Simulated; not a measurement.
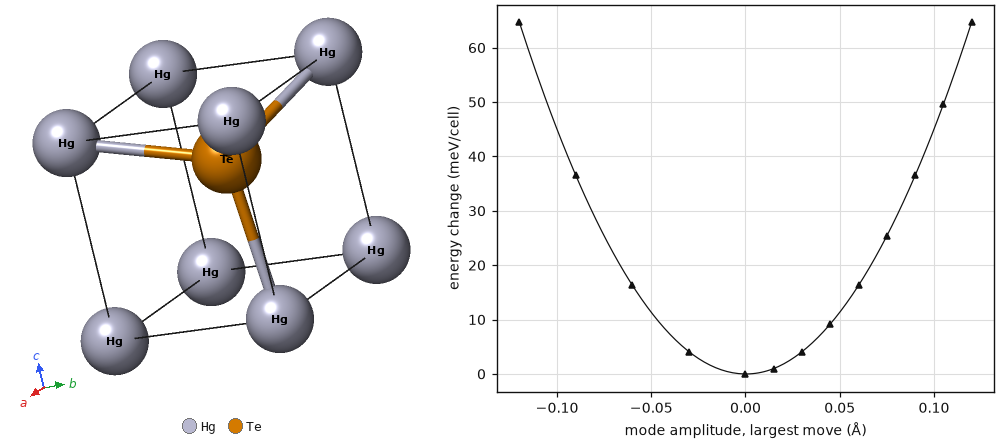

The figure shows the energy change against mode amplitude for HgTe, space group F-43m (No. 216). The cell is drawn beside the plot.

Structure:
```xyz
2
Lattice="0.0000 3.2559 3.2559 3.2559 0.0000 3.2559 3.2559 3.2559 0.0000" Properties=species:S:1:pos:R:3 pbc="T T T"
Hg    0.0000    0.0000    0.0000
Te    4.8838    4.8838    4.8838
```

Displacement pattern for amplitude 1 (x, y, z for each atom, in the order of the cell):
```tsv
atom	x	y	z
Hg1	0.00	0.00	-0.64
Te2	0.00	0.00	1.00
```

Method: a normal mode of the cell frozen into a crystal at growing amplitude, by plane-wave density functional theory with PAW datasets, free energies less that of the undisturbed cell, pressure positive in compression; scalar-relativistic. Level: PBEsol, no spin polarisation.

wave cutoff 420 eV; k mesh 16×16×16; occupations Gaussian; smearing width 0.15 eV; k shift (0, 0, 0) (mesh steps); start relaxed.

The points at mode amplitude −0.09, −0.03, 0.06 and 0.12 follow from computed ones by symmetry.

From this curve and the settings, what does the calculation give for the force along the mode and pressure at the same points?

The force along the mode falls from 1.07 eV/Å at mode amplitude −0.120 Å to −1.07 eV/Å at 0.120 Å, and changes sign near 0.000 Å. The pressure goes from 0.559 GPa at mode amplitude −0.120 Å to 0.559 GPa at 0.120 Å, not monotonically, with a low of −0.047 GPa at 0.000 Å.

```json
{"mode amplitude, largest move (Å)": "-0.120", "force along the mode (eV/Å)": "1.07", "pressure (GPa)": "0.559"}
{"mode amplitude, largest move (Å)": "-0.090", "force along the mode (eV/Å)": "0.81", "pressure (GPa)": "0.295"}
{"mode amplitude, largest move (Å)": "-0.060", "force along the mode (eV/Å)": "0.54", "pressure (GPa)": "0.105"}
{"mode amplitude, largest move (Å)": "-0.030", "force along the mode (eV/Å)": "0.27", "pressure (GPa)": "-0.009"}
{"mode amplitude, largest move (Å)": "0.000", "force along the mode (eV/Å)": "0.00", "pressure (GPa)": "-0.047"}
{"mode amplitude, largest move (Å)": "0.015", "force along the mode (eV/Å)": "-0.14", "pressure (GPa)": "-0.037"}
{"mode amplitude, largest move (Å)": "0.030", "force along the mode (eV/Å)": "-0.27", "pressure (GPa)": "-0.009"}
{"mode amplitude, largest move (Å)": "0.045", "force along the mode (eV/Å)": "-0.41", "pressure (GPa)": "0.039"}
{"mode amplitude, largest move (Å)": "0.060", "force along the mode (eV/Å)": "-0.54", "pressure (GPa)": "0.105"}
{"mode amplitude, largest move (Å)": "0.075", "force along the mode (eV/Å)": "-0.68", "pressure (GPa)": "0.191"}
{"mode amplitude, largest move (Å)": "0.090", "force along the mode (eV/Å)": "-0.81", "pressure (GPa)": "0.295"}
{"mode amplitude, largest move (Å)": "0.105", "force along the mode (eV/Å)": "-0.94", "pressure (GPa)": "0.417"}
{"mode amplitude, largest move (Å)": "0.120", "force along the mode (eV/Å)": "-1.07", "pressure (GPa)": "0.559"}
```

Cost: 9 of the runs behind this (PBEsol single point; inputs of 2 atoms) took 16 to 64 s of wall time each (median 49 s), on 2 threads of Intel Xeon at 2.7 GHz. Launch command: `dft run input.yaml --threads 2 --pin off --max-ram 5120MiB --backend cpu --events-out ev --progress --plain --runs-dir out`. The hosts were shared, and the program was a development build.
